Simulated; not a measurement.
Consider SrMg2Bi2.

The calculation's input:

```
crystal:
  lattice:
    - [4.7955796708, 0.0, 0.0]
    - [-2.3977898354, 4.1530938207, 0.0]
    - [0.0, 0.0, 7.8776651076]
  atoms:
    - { symbol: Sr, position: [0.0, 0.0, 0.0] }
    - { symbol: Mg, position: [0.6666666667, 0.3333333333, 0.3735530986] }
    - { symbol: Mg, position: [0.3333333333, 0.6666666667, 0.6264469014] }
    - { symbol: Bi, position: [0.6666666667, 0.3333333333, 0.7499255808] }
    - { symbol: Bi, position: [0.3333333333, 0.6666666667, 0.2500744192] }
kpoints:
  mp_grid: { grid: [6, 6, 4] }
hamiltonian:
  xc: r2scan
  dispersion: rvv10
scf:
  occupations: { method: fermi_dirac, width: 0.03 }
relax:
  f_tol: 0.01
  cell: {}
  max_steps: 120
output:
  write_density: true
  write_potential: true
  elf: true
  volumetric_format: npy
```

Command:

```sh
dft run input.yaml --threads 2 --pin off --max-ram 2211MiB --backend cpu --events-out ev --progress --plain --runs-dir out
```

Below, planes, directions and counts refer to the conventional cell (a = 4.80 Å, b = 4.80 Å, c = 7.94 Å, α = 90.00°, β = 90.00°, γ = 120.00°).

The fields are those of the run's last geometry, not of the input's.

Space group P-3m1; a cell that goes back to a database of computed crystals (as listed there, or changed since), not necessarily the ambient phase; started from the database structure prototype, which need not be the ambient phase.

Level of theory: DFT, r2SCAN+rVV10, plane waves, PAW.

**What can the converged valence pseudo-density and electron localisation function tell about the bonding?**

Sr–Bi (3.42 Å): ρ at the midpoint is about 0.13 e/Å³, with its minimum of 0.11 e/Å³ about 1.5 Å from Sr; the ELF peaks at about 0.60 in the valence shell of Bi, 1.4 Å from its nucleus, and drops to about 0.10 between the two atoms; no localised pair shows between them.

**Metal or insulator at this level of theory?**

It is gapped, with a Kohn–Sham gap of 1.1 eV at the computed k-points, an upper bound to the gap of this method.

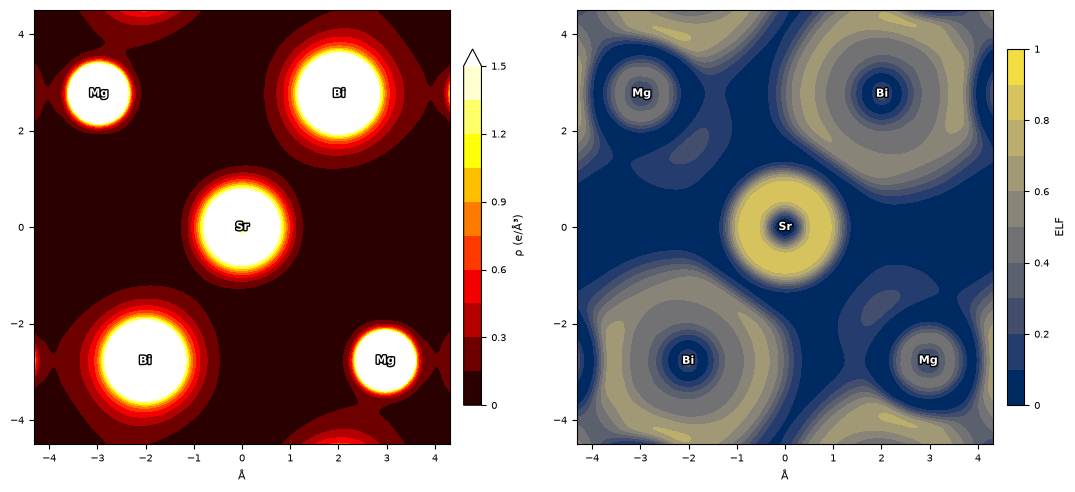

Computed valence pseudo-density and electron localisation function on the (110) plane of the conventional cell, in this order. 

In a PAW calculation such maps are meaningful between the atoms, not at the nuclei.

Cost: the r2SCAN+rVV10 relaxation behind this (5 atoms in its input) took 96 s of wall time on 2 threads of Arm Neoverse N1, with a peak memory of 1 GiB. The host was shared, and the program was a development build.
